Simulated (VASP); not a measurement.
# Se: what the fields show

Input

```
SYSTEM = Se
PREC = Accurate ; ENCUT = 520
EDIFF = 1E-7 ; ISMEAR = 0
SIGMA = 0.1 ; LREAL = .False.
LASPH = .True. ; NELM = 100
ALGO = Normal ; ISIF = 2
LWAVE = .False. ; LCHARG = .True.
GGA = PE ; LELF = .True.
LVHAR = .True. ; NBANDS = 20
```

Run with:

```sh
cat potpaw_PBE.64/Se/POTCAR > POTCAR
mpirun -np 1 vasp_std > vasp.out
```

Below, planes, directions and counts refer to the conventional cell (a = 4.87 Å, b = 7.91 Å, c = 2.74 Å, α = 90.00°, β = 90.00°, γ = 90.00°).

Space group P2₁2₁2; a cell that goes back to a database of computed crystals (as listed there, or changed since), not necessarily the ambient phase; not relaxed (largest force 0.5 eV/Å).

Level of theory: Kohn-Sham DFT of a periodic cell, PBE, VASP PAW PBE potentials, recommended in VASP 6.6.1.

In a PAW calculation such maps are meaningful between the atoms, not at the nuclei.

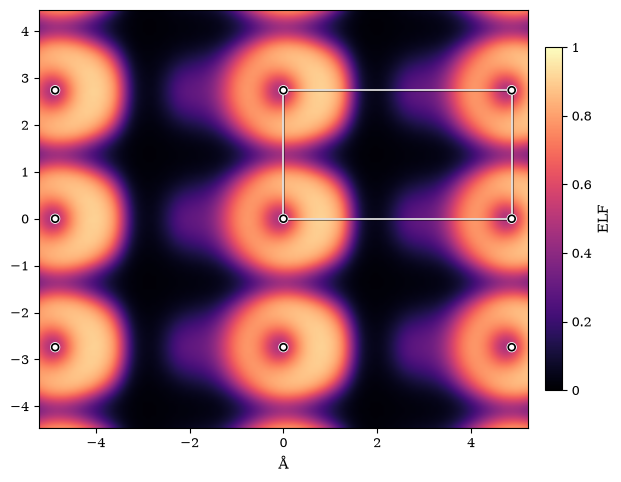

Figure 1. Electron localisation function on the (010) plane of the conventional cell. Circles mark the nuclei in the plane (Se).

What does the map show?

- The section cuts through Se sites.
- The ELF also peaks beside Se, away from the bonds: lone-pair regions.

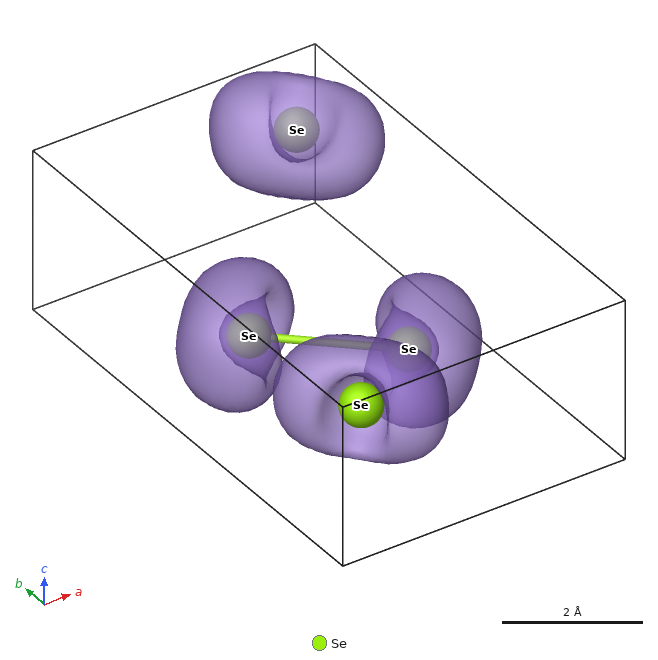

Figure 2. Isosurface of the electron localisation function at 0.8 (purple), seen at an oblique angle. Core shells and regions of very low density are left out. Sticks mark near contacts.

What do the ELF domains correspond to?

The surface consists of four regions wrapped around Se (the valence shell of each), counted in one cell of 4 atoms. Regions shared between cells count once.


Se–Se (2.31 Å): the ELF peaks at about 0.75 between the atoms, as expected for a covalent bond.

Cost: the PBE single point behind this (4 atoms in its input) needed 16 s of wall time on one MPI rank of Intel Xeon 6975P-C (Granite Rapids). The host was shared with other jobs.
